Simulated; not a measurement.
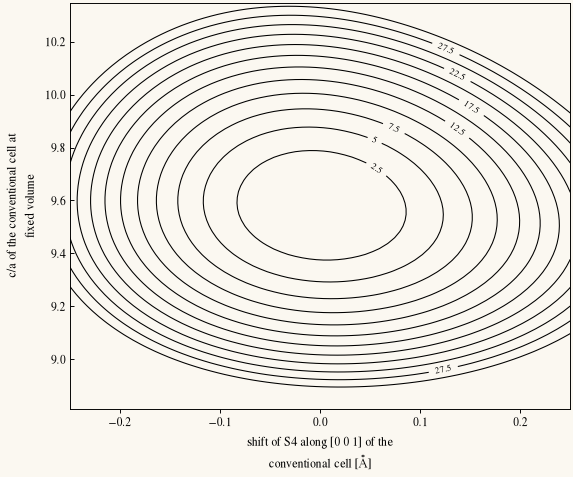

Energy landscape of Al₂ZnS₄ (R3m, No. 160; 7 atoms in the cell). The energy is mapped over a free internal coordinate and the cell. Coordinates scanned: (1) shift of S4 along [0 0 1] of the conventional cell, Cartesian (0 0 −1), its symmetry partners moved as symmetry demands (measured in the relaxed cell); (2) c/a of the conventional cell at fixed volume. Nothing is relaxed (all other coordinates fixed). The grid has 9 × 9 points. Points are written as (first, second). Energies: meV/atom, counted from the lowest grid point. The band gap closes in part of the range. All numbers below come from an electronic-structure code, DFT PBE+D3(BJ), scalar-relativistic, plane waves, PAW. Settings: cutoff 520 eV, k-mesh 12×12×12, gaussian smearing 0.03 eV, no spin polarisation.

In the figure: contour lines labelled in meV/atom (none above 30). Between grid points the surface is interpolated. 

> Where are the wells?

The lowest grid point is at (0.000 Å, 9.579). It is the only kind of minimum in the scanned range. The highest grid point, (−0.250 Å, 8.813), lies 62.3 meV/atom above the lowest. Round the minimum the two coordinates are weakly coupled (coupling 0.09 in units of the two stiffnesses).

The input of one point:

```yaml
crystal:
  lattice:
    - [1.8221651106, 1.0520275171, 11.6368273697]
    - [-1.8221651106, 1.0520275171, 11.6368273697]
    - [0.0, -2.1040550343, 11.6368273697]
  atoms:
    - { symbol: Al, position: [0.0006658976, 0.0006658976, 0.0006658976] }
    - { symbol: Al, position: [0.2302331321, 0.2302331321, 0.2302331321] }
    - { symbol: Zn, position: [0.7715950993, 0.7715950993, 0.7715950993] }
    - { symbol: S, position: [0.1268681021, 0.1268681021, 0.1268681021] }
    - { symbol: S, position: [0.8719505341, 0.8719505341, 0.8719505341] }
    - { symbol: S, position: [0.7001316514, 0.7001316514, 0.7001316514] }
    - { symbol: S, position: [0.2945565834, 0.2945565834, 0.2945565834] }
basis:
  ecutwfc: 520.0
kpoints:
  mp_grid: { grid: [12, 12, 12] }
hamiltonian:
  xc: pbe
  dispersion: d3bj
scf:
  occupations: { method: gaussian, width: 0.03 }
output:
  forces: true
  stress: true
  eigenvalues: true
```

Time for the 81 points that were run: 18 min on 4 threads of Intel(R) Xeon(R) Platinum 8488C (Sapphire Rapids) (shared host).
